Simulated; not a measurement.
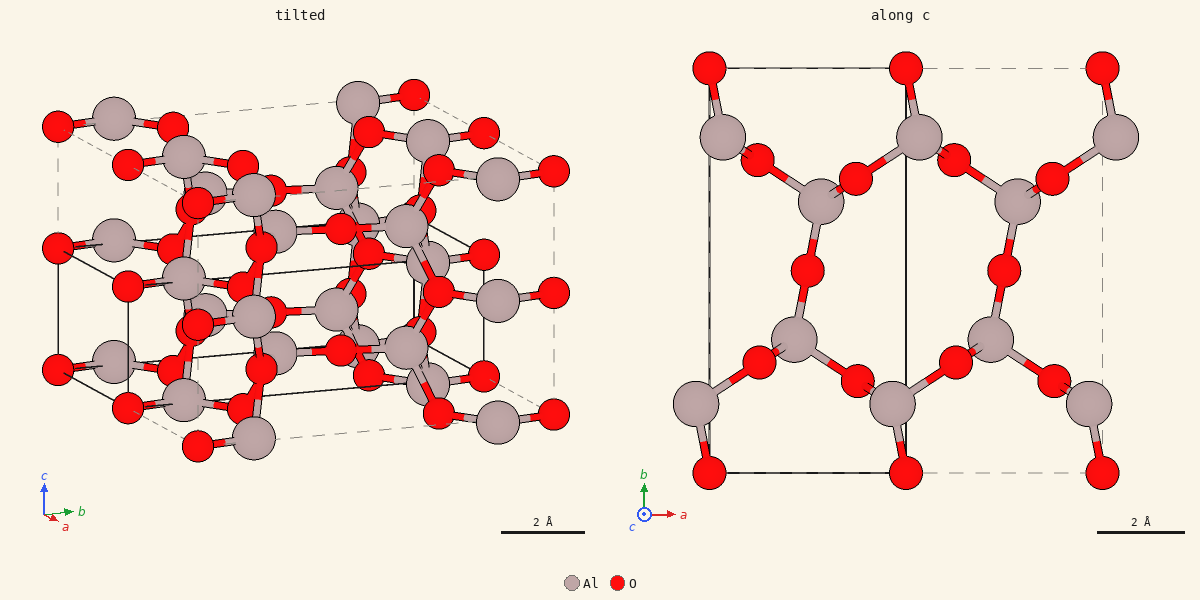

The image is a ball-and-stick drawing of a crystal, viewed slightly off an axis and along the c axis. The drawing covers 2×1×2 cells, and the solid lines enclose one conventional unit cell.

Al$_{2}$O$_{3}$, space group Pnnm (No. 58), a = 4.52 Å, b = 9.32 Å, c = 3.03 Å, α = 90.00°, β = 90.00°, γ = 90.00°.

Computational set-up: DFT PBE, scalar-relativistic, plane waves, PAW, plane waves up to 420 eV, a 6×4×8 k-point grid, Gaussian smearing of 0.05 eV, no spin polarisation.

Q: Is the electronic structure metallic or gapped?

A: An insulator at this level, with a gap of 4.09 eV on the k-mesh (the true edges may lie between mesh points, so the gap can be somewhat smaller).

Q: What is the pressure at this volume?

A: The computed pressure is 14.3 GPa (compressed: it would expand). The stress isn't hydrostatic: its largest component is 25.1 GPa in size.

The model was built from a structure listed in the Materials Project. The cell was then strained or its atoms displaced on purpose. An electronic-structure calculation with the program was run on it.

At this level of theory the cell isn't at rest (compressed, at 14 GPa and force components up to 1.2 eV/Å), so its distances can differ from those at equilibrium, the more so the softer the solid.

Time and hardware: the PBE single point behind this (10 atoms in its input) took 19 s on 2 threads of Intel Xeon at 2.5 GHz (Skylake/Cascade Lake), with a peak memory of 0.5 GiB. Command: `dft run input.yaml --threads 2 --pin off --max-ram 5120MiB --backend cpu --events-out ev --progress --plain --runs-dir out`. The host was shared, and the program was a development build.
